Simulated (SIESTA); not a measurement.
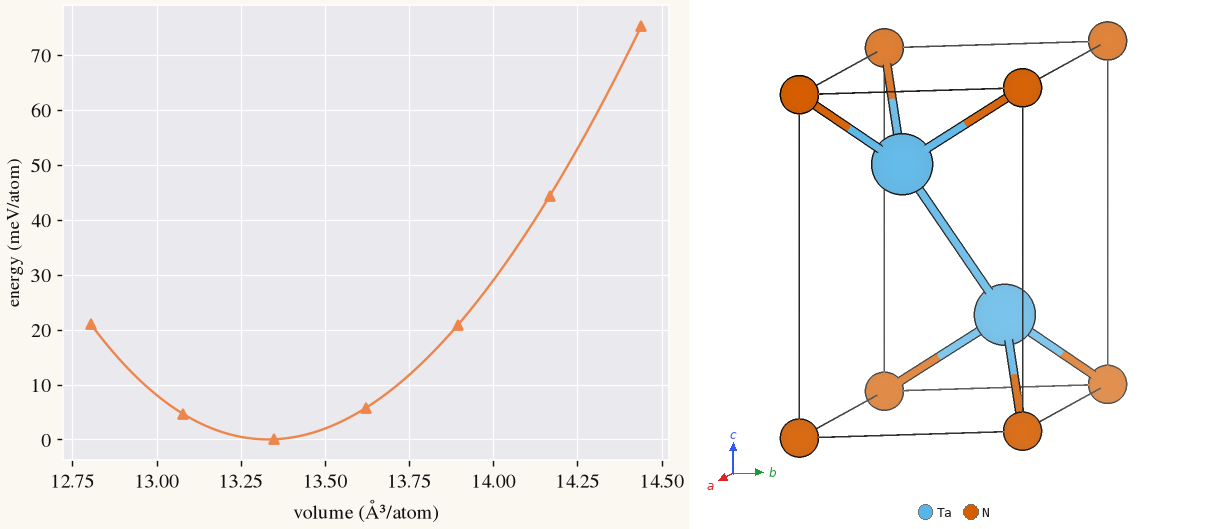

The plot gives the computed energy against volume for Ta₂N, space group P-3m1 (No. 164). The conventional cell is drawn beside the plot.

The given structure:
```
Ta N
1.0
     3.11286    0.00000    0.00000
    -1.55643    2.69582    0.00000
     0.00000    0.00000    4.86984
Ta N
2 1
Direct
  0.33333 0.66667 0.25471
  0.66667 0.33333 0.74529
  0.00000 0.00000 0.00000
```

Computed with SIESTA 5.4.2: DFT in numerical atomic orbitals with pseudopotentials, no spin polarisation; energies at scaled volumes of the given cell, shape and fractions fixed, counted from the fit's minimum, third-order Birch-Murnaghan fit. Level: PBEsol.

- k mesh: 10×10×6
- occupations: Fermi–Dirac
- smearing width: 0.05 eV
- potentials: PseudoDojo 0.4 standard, converted to PSML, two zetas on semicore shells
- program settings: basis DZP, mesh cutoff 800 Ry

This calculation gives: equilibrium volume 13.33 Å³/atom and bulk modulus 301 GPa.

Now the level changes from PBEsol to LDA. Predict the effect.

The equilibrium volume falls from 13.33 to 13.03 Å³/atom (−2.3 %) and the bulk modulus rises from 301 to 317 GPa (+5.3 %).

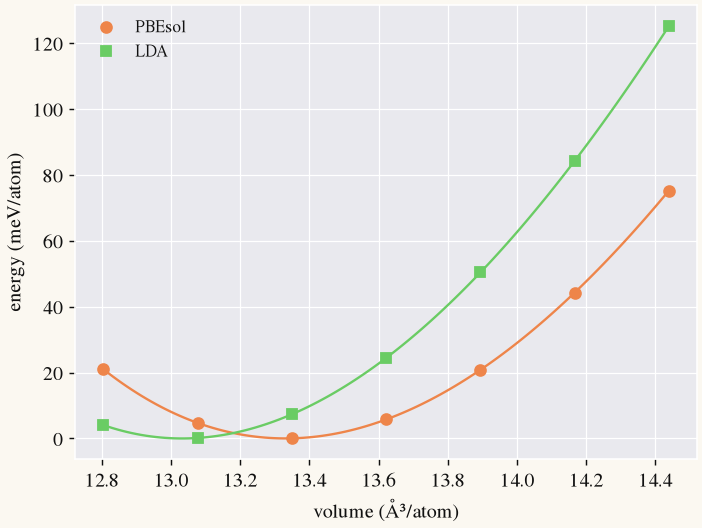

The two results together.

For both, limits of the calculation: mulliken charges of long orbitals; short basis over semicore shells; shape and atomic fractions are frozen while scaling, which makes layered, chain and framework solids too stiff.

V0 and the bulk modulus come from third-order Birch–Murnaghan fits.

Wall time of the runs with 3 atoms in the input, where recorded: PBEsol single point (7 runs), 64 to 96 s each; LDA single point (6 runs), 74 to 91 s each; PBEsol equation of state, 8.7 min; LDA equation of state, 10 min. They ran on one thread of Arm Neoverse V2 or Intel Xeon 6975P-C (Granite Rapids). The times give a sense of scale, and aren't a controlled comparison. The hosts were shared with other jobs.
